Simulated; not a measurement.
A series of calculations on AlSi₇

### Relaxation

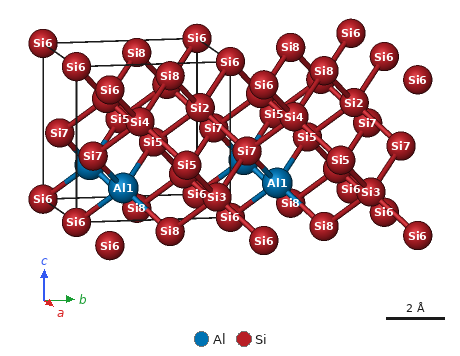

This is the input geometry for a relaxation of a defect cell of composition AlSi₇. The picture is a ball-and-stick view of the cell of the calculation, repeated 2 × 2 × 1 with one cell outlined, seen slightly off an axis.

Case: Al on a Si site (b), charge +0, atoms relaxed at the host's cell.

Computed with DFT PBE, scalar-relativistic, plane waves, PAW.

Input file:
```yaml
crystal:
  lattice:
    - [0.0, 0.0, -5.4700936587]
    - [-5.4700936587, 0.0, 0.0]
    - [0.0, 5.4700936587, 0.0]
  atoms:
    - { symbol: Al, position: [0.25, 0.25, 0.25], spin: 0.2 }
    - { symbol: Si, position: [0.25, 0.75, 0.75] }
    - { symbol: Si, position: [0.75, 0.75, 0.25] }
    - { symbol: Si, position: [0.75, 0.25, 0.75] }
    - { symbol: Si, position: [0.0, 0.5, 0.5], spin: 0.2 }
    - { symbol: Si, position: [0.0, 0.0, 0.0], spin: 0.2 }
    - { symbol: Si, position: [0.5, 1.0, 0.5], spin: 0.2 }
    - { symbol: Si, position: [0.5, 0.5, 0.0], spin: 0.2 }
  host:
    lattice:
      - [0.0, 2.7350468294, 2.7350468294]
      - [2.7350468294, 0.0, 2.7350468294]
      - [2.7350468294, 2.7350468294, 0.0]
    atoms:
      - { symbol: Si, position: [0.25, 0.25, 0.25] }
      - { symbol: Si, position: [0.0, 0.0, 0.0] }
basis:
  ecutwfc: 420
  xc_grid: 2
kpoints:
  mp_grid: { grid: [3, 3, 3], shift: [0.0, 0.0, 0.0] }
hamiltonian:
  xc: pbe
scf:
  occupations: { method: gaussian, width: 0.01 }
output:
  forces: true
  stress: false
  eigenvalues: true
  populations: true
  charged_corrections:
    defect_position: [0.25, 0.25, 0.25]
    epsilon: [[12.9823, 0.0, 0.0], [0.0, 12.9823, 0.0], [0.0, 0.0, 12.9823]]
  write_density: true
  write_potential: true
  elf: true
  volumetric_format: npy
magnetization:
  spin_polarized: true
relax:
  adjacent_minimum: "off"
  f_tol: 0.025
  max_steps: 45
```

Run as
```bash
dft run input.yaml --threads 4 --pin off --max-ram 8192MiB --backend cpu --events-out ev --progress --plain --runs-dir out
```

### What does the optimiser find from here?

The largest moves, 0.041 Å, are those of Si5, Si6, Si7 and Si8. Si5 goes along [−1 1 1]. Al stays in place. The lattice vectors keep their values. Among the contacts that change: Al1–Si5 2.369 → 2.410 Å, Si2–Si5 2.369 → 2.355 Å. Over 1 accepted move (2 points after the start) the energy falls by 56.9 meV per cell of the calculation. Largest force component: 0.39 eV/Å at the start, 0.015 eV/Å at the end. 1 step only repeated the SCF at the same geometry.

Limits of the set-up: the k-point mesh may be coarse for a cell with partly filled bands; the periodic images lie only 5.5 Å apart, so the values are limited by the cell's size.

### Relaxation

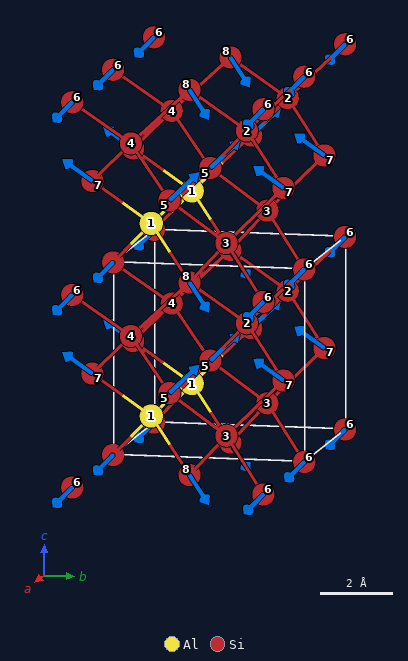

A relaxation of a defect cell of composition AlSi7 (cell charge +1). The starting structure is drawn; blue arrows show the displacements, 30 times their true length.

The picture is a ball-and-stick view of the cell of the calculation, repeated 2 × 1 × 2 with one cell outlined, seen slightly off an axis.

Case: Al on a Si site (b), charge +1, atoms relaxed at the host's cell.

All numbers below come from DFT PBE, scalar-relativistic, plane waves, PAW.

Input
```yaml
crystal:
  lattice:
    - [0.0, 0.0, -5.4700936587]
    - [-5.4700936587, 0.0, 0.0]
    - [0.0, 5.4700936587, 0.0]
  atoms:
    - { symbol: Al, position: [0.25, 0.25, 0.25] }
    - { symbol: Si, position: [0.25, 0.75, 0.75] }
    - { symbol: Si, position: [0.75, 0.75, 0.25] }
    - { symbol: Si, position: [0.75, 0.25, 0.75] }
    - { symbol: Si, position: [-0.0043366191, 0.5043366191, 0.5043366191] }
    - { symbol: Si, position: [-0.0043366191, -0.0043366191, -0.0043366191] }
    - { symbol: Si, position: [0.5043366191, 0.9956633809, 0.5043366191] }
    - { symbol: Si, position: [0.5043366191, 0.5043366191, -0.0043366191] }
  host:
    lattice:
      - [0.0, 2.7350468294, 2.7350468294]
      - [2.7350468294, 0.0, 2.7350468294]
      - [2.7350468294, 2.7350468294, 0.0]
    atoms:
      - { symbol: Si, position: [0.25, 0.25, 0.25] }
      - { symbol: Si, position: [0.0, 0.0, 0.0] }
total_charge: 1
basis:
  ecutwfc: 420
  xc_grid: 2
kpoints:
  mp_grid: { grid: [3, 3, 3], shift: [0.0, 0.0, 0.0] }
hamiltonian:
  xc: pbe
scf:
  occupations: { method: gaussian, width: 0.01 }
output:
  forces: true
  stress: false
  eigenvalues: true
  charged_corrections:
    defect_position: [0.25, 0.25, 0.25]
    epsilon: [[12.9823, 0.0, 0.0], [0.0, 12.9823, 0.0], [0.0, 0.0, 12.9823]]
  write_density: true
  write_potential: true
  elf: true
  volumetric_format: npy
relax:
  adjacent_minimum: "off"
  f_tol: 0.025
  max_steps: 45
```

Command:
```bash
dft run input.yaml --threads 4 --pin off --max-ram 8192MiB --backend cpu --events-out ev --progress --plain --runs-dir out
```

> Atoms of which element are displaced furthest, and by how much?

Silicon: up to 0.043 Å, against 0.000 Å for aluminium.

> What did the optimiser do to the structure, and how much energy did it gain?

The largest moves, 0.043 Å, are those of Si5, Si6, Si7 and Si8. Si7 goes along [1 −1 1]. Al stays in place. The cell stays as it was. Among the contacts that change: Al1–Si5 2.410 → 2.453 Å, Si2–Si5 2.355 → 2.342 Å. Over 2 geometry steps the energy falls by 47.8 meV per cell of the calculation. Largest force component: 0.33 eV/Å at the start, 0.00063 eV/Å at the end.

Limits of the set-up: the k-point mesh may be coarse for a cell with partly filled bands; the periodic images lie only 5.5 Å apart, so the values are limited by the cell's size; the cell is charged, on a uniform background, and energies carry no finite-size correction.

### Defect

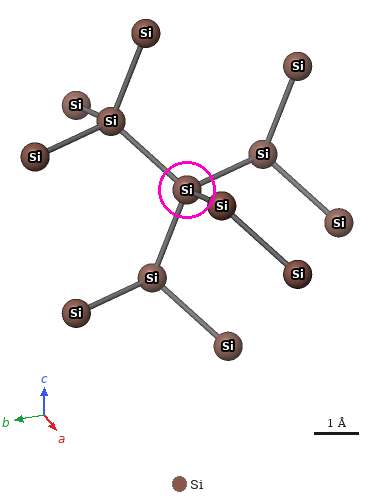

Perfect Si. The picture is a ball-and-stick view of the atoms within 4.3 Å of one point, in a slice 5.0 Å thick across the line of sight, seen from a free direction.

The calculation used DFT PBE, scalar-relativistic, plane waves, PAW. (plane-wave cutoff 420 eV; k-point mesh 3 × 3 × 3; occupations gaussian; smearing width 0.01 eV; no spin polarisation) The cell is small and the k-mesh coarse, so the numbers are rough. A uniform background neutralises the charged cell. The axes drawn are those of the host's conventional cell.

A silicon atom is replaced by aluminium at the ringed place, in charge state −1. The supercell has 8 sites, and the atoms are relaxed at the host's cell.

Question: How do the neighbours respond?

Answer: In the host the Si atom has 4 Si at 2.37 Å; the Al atom ends with 4 Si at 2.39 Å.

The relaxed defect, seen from the same direction:

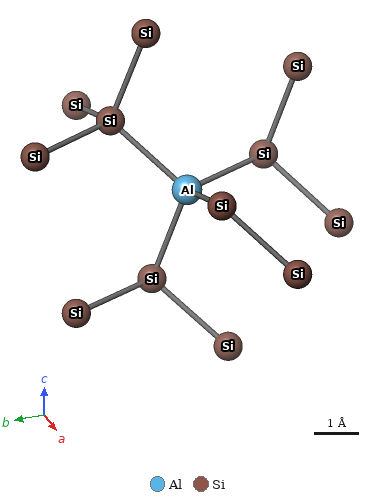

Wall times with 8 atoms in the input, where recorded: PBE single point, 0.58 s on 4 threads of Intel Xeon 6975P-C (Granite Rapids); PBE relaxation (3 runs), 1.4 to 3.5 s each on 4 threads of AMD EPYC 7B13 (Zen 3). The times give a sense of scale, and aren't a controlled comparison. The machines were shared, and the program was a development build.
